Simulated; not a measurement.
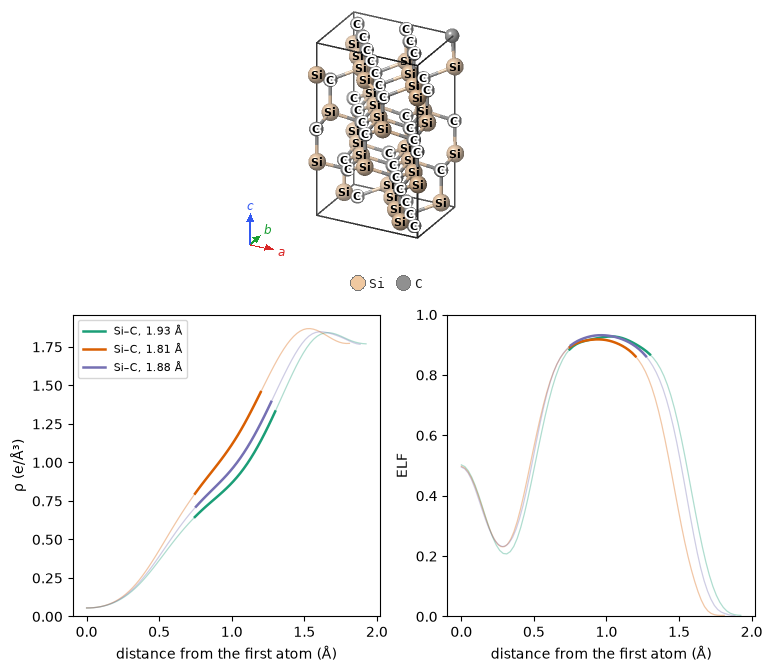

Figure 1: Si₂₇C₂₈ (cell charge −2, with a compensating background) (cell with a defect). Valence charge density (pseudo) and ELF along straight lines between neighbouring atoms. Thin, pale parts lie inside the atomic spheres. The structure is drawn too.

Spin-polarised.

These are results of DFT PBE, scalar-relativistic, plane waves, PAW, not measurements.

The density is the valence pseudo-density of a PAW calculation; it isn't the true density close to the nuclei.

### Compare the contacts.

Si–C (1.93 Å): ρ at the midpoint is about 0.83 e/Å³; the ELF peaks at about 0.95 between the atoms.
Si–C (1.81 Å): the density is about 0.99 e/Å³ at the midpoint; the ELF peaks at about 0.90 between the atoms.
Si–C (1.88 Å): ρ is about 0.89 e/Å³ halfway; the ELF peaks at about 0.95 between the atoms.

Timing: the PBE relaxation behind this (55 atoms in its input) took 1.8 min (wall time) on 8 threads of AMD EPYC 7R43 (Zen 3), with a peak memory of 4.5 GiB. The host was shared with other jobs. The program was a development build.
